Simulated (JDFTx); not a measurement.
## RbAu: 6 runs along one coordinate

System: RbAu (Pm-3m, 2 atoms in the cell).
Method: Kohn-Sham DFT of a periodic cell, r2SCAN, SG15-PBE-1.2, no spin polarisation (JDFTx 1.7.0 (patched build)).

The 6 runs differ only in the geometry, by an even scaling of the cell at fixed fractional positions. The structure derives from an entry of the Crystallography Open Database.

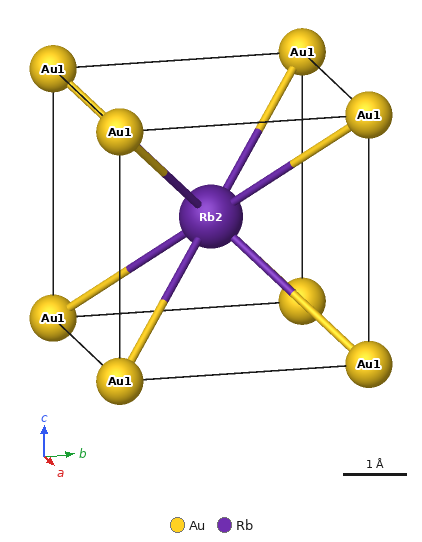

Figure 1. The structure of run 4 (ball-and-stick view of the cell of the calculation, seen slightly off an axis; atoms are numbered from 1 in the order of the input). An atom can appear more than once, as a periodic image.

### Input of run 4
```
lattice \
    4.1251398638     0.0000000000     0.0000000000 \
    0.0000000000     4.1251398638     0.0000000000 \
    0.0000000000     0.0000000000     4.1251398638
latt-scale 1.889726124626 1.889726124626 1.889726124626
coords-type Lattice
ion Au     0.0000000000     0.0000000000     0.0000000000 1
ion Rb     0.5000000000     0.5000000000     0.5000000000 1

ion-species pseudo/Au.upf
ion-species pseudo/Rb.upf
elec-cutoff 40 320
elec-ex-corr mgga-x-r2scan mgga-c-r2scan
kpoint-folding 5 5 5
elec-smearing Fermi 0.0018374661
elec-n-bands 21
electronic-SCF nIterations 100 energyDiffThreshold 1e-09
electronic-minimize nIterations 30 energyDiffThreshold 1e-7
forces-output-coords Cartesian

dump-name run.$VAR
dump End Ecomponents EigStats BandEigs Kpoints Forces Stress ElecDensity KEdensity
```

Command:
```bash
jdftx -c 2 -i RbAu.in -o RbAu.out
```

Run 3 differs from it as follows:
```diff
-    4.1251398638     0.0000000000     0.0000000000 \
-    0.0000000000     4.1251398638     0.0000000000 \
-    0.0000000000     0.0000000000     4.1251398638
+    4.0980000000     0.0000000000     0.0000000000 \
+    0.0000000000     4.0980000000     0.0000000000 \
+    0.0000000000     0.0000000000     4.0980000000
```

### Results, with one run withheld

| run | volume per atom (Å³) | free energy per atom, from the lowest run given (meV) | pressure (GPa) | gap on the mesh (eV) |
| --- | --- | --- | --- | --- |
| 1 | 32.345 | 4.33 | 0.91 | 2.01 |
| 2 | 33.722 | 0.00 | 0.12 | 2.01 |
| 3 | 34.410 | ? | ? | ? |
| 4 | 35.098 | 1.70 | −0.50 | 2.01 |
| 5 | 35.786 | 4.40 | −0.76 | 2.01 |
| 6 | 36.475 | 8.14 | −0.98 | 2.01 |

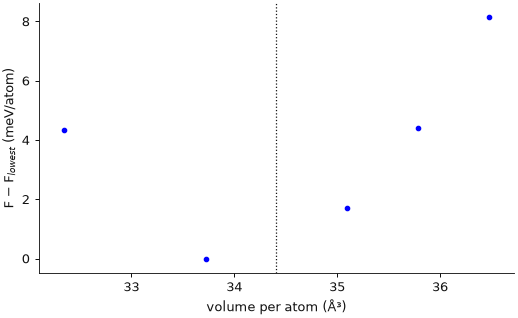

Figure 2. Free energy per atom of the runs given; the dotted line marks run 3.

What should run 3 give?

A cubic polynomial in V^(−2/3) (the Birch–Murnaghan form), fitted to the 5 runs given, misses them by under 0.01 meV per atom. With x = V^(−2/3) − 0.09412 Å⁻², it reads F = 0.53756 − 1041.9 x + 4.2488e+05 x² + 2.2472e+06 x³ (meV per atom). At run 3 it gives 0.19 meV per atom, and the run itself gives 0.19. The slope of the fit gives a pressure −dF/dV of −0.20 GPa there, and the run prints −0.21 GPa. The fit has its minimum at 33.972 Å³ per atom, where V d²F/dV² gives 16.5 GPa: the bulk modulus at this level, since symmetry fixes the shape and the positions.

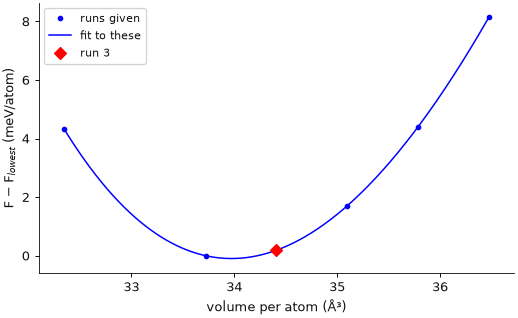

Figure 3. The fit and the withheld run.

### Some lines of the output (run 3)
```
[...]
unit cell volume = 464.422
     Etot =     -161.8729647353382859
        F =     -161.8729647353549979
	HOMO-LUMO gap: +0.073709
	Optical gap  : +0.115387 at state 2 ( [ +0.000000 +0.000000 +0.400000 ] spin 0 )
```

Notes: Points of doubt noted for this run: coarse mesh; metagga forces on grid. Spin–orbit coupling is left out, which matters for Au.

Timing: 6 timed runs behind this (r2SCAN equation of state; inputs of 2 atoms) took 1.7 to 2.4 min of wall time each (median 1.8 min), on 2 threads of Intel Xeon 6975P-C (Granite Rapids). The hosts were shared, so the times are rough.
